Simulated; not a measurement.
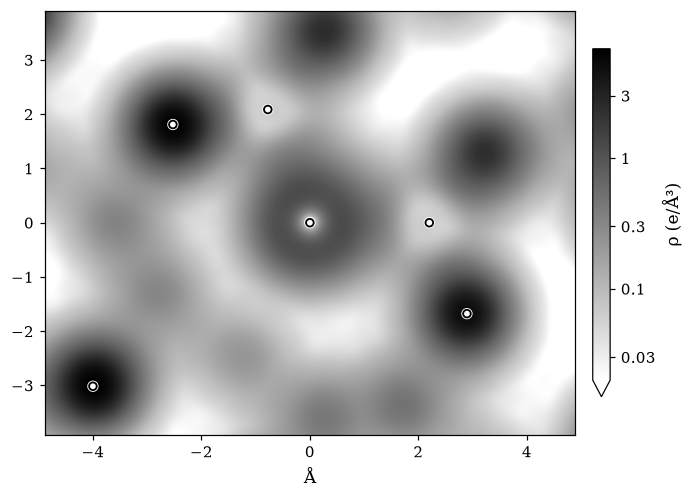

A point defect in Al2O3, in a 40-site supercell (relaxed): valence pseudo-density, on a plane through the defect site (centre) and two of its neighbours; periodic copies of the defect may show near the edges. Circles mark nuclei.

Host space group C2/c; k mesh 2×2×2, Gaussian smearing of 0.05 eV; spin-polarised. The host cell comes from a database of computed structures, not from a measurement. Periodic copies of the defect are only 7.7 Å apart, so its states may overlap. The defect started at one place with small seeded moments; other sites and spin states weren't tried.

Method: DFT PBE, scalar-relativistic, plane waves, PAW.

Which defect is it: an aluminium vacancy, an oxygen vacancy or S on an oxygen site?

Answer. S on an oxygen site: the site holds an atom whose density differs from that of its host twins. Counted by group, the number of valence electrons is unchanged (the map also holds any semicore shells that the PAW files keep).

Run times: 98 s (neutral defect) and 2.6 s (perfect supercell), on 4 threads of Intel(R) Xeon(R) 6975P-C (Granite Rapids), with other jobs on the host.
